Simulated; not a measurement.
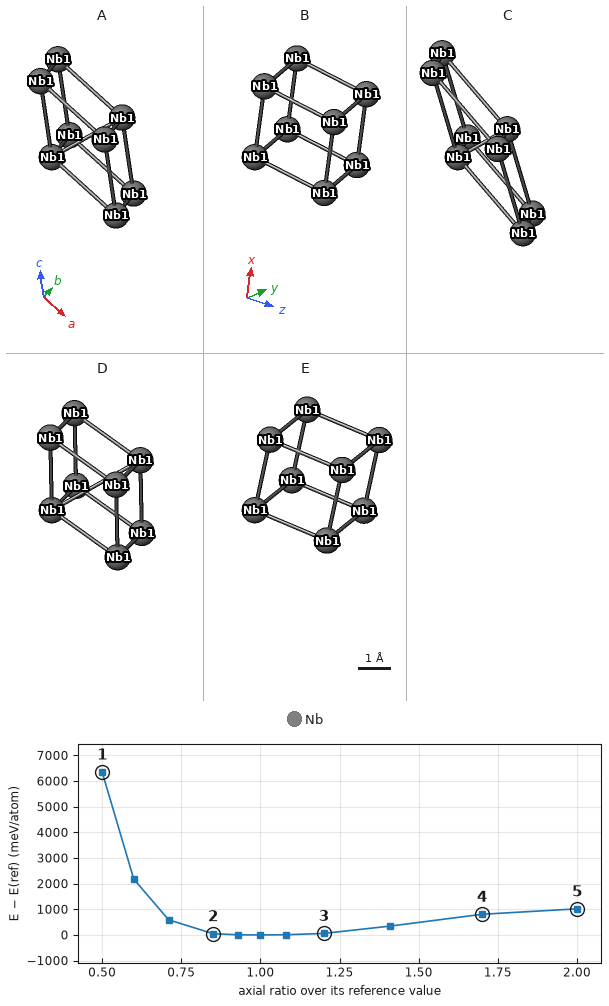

Solid Nb (Im-3m): the ratio of the cell's length along [111] to its lengths across, counted as 1 for the reference, is changed at fixed volume (a trigonal path), with the atoms kept at their fractional coordinates. x, y and z are the Cartesian axes of the input. The frames are shuffled; the numbered points of the plot belong to them. The picture is a ball-and-stick view of the cell of the calculation, seen slightly off an axis.

Method: DFT PBEsol, scalar-relativistic, plane waves, PAW. (plane-wave cutoff 420 eV; k-point mesh 22 × 22 × 22; occupations gaussian; smearing width 0.15 eV; no spin polarisation). Energies (free energies at the smearing named) are counted from the cell as listed in its source, which wasn't relaxed.

### Match the frames to the points.

Point 1 is frame C (the relative ratio 0.50, 6355 meV/atom); 2 is frame A (the relative ratio 0.85, 51 meV/atom); 3 is frame D (the relative ratio 1.20, 59 meV/atom); 4 is frame B (the relative ratio 1.70, 806 meV/atom); 5 is frame E (the relative ratio 2.00, 1018 meV/atom). Of the computed points the lowest is at the relative ratio 1.00, 0 meV/atom. At the ends of the scan the energy is 6355 meV/atom (0.50) and 1018 meV/atom (2.00). The unrelaxed reference is under a pressure of −8.4 GPa. The distortion takes the space group from Im-3m to R-3m, except for Pm-3m at 2.00. At the relative ratio 2.00 the cell of the drawing goes a 2.882 → 2.641 Å, b 2.882 → 2.641 Å, c 2.882 → 2.641 Å, α 109.5° → 90.0°, β 109.5° → 90.0°, γ 109.5° → 90.0°.

Timing: 11 of the runs behind this (PBEsol single point) needed 4.2 to 16 s of wall time each (median 12 s), on one thread of Arm Neoverse V1. Launch command: `dft run input.yaml --threads 1 --pin off --max-ram 2560MiB --backend cpu --events-out ev --progress --plain --runs-dir out`. The hosts were shared, so the times are rough. The program was a development build.
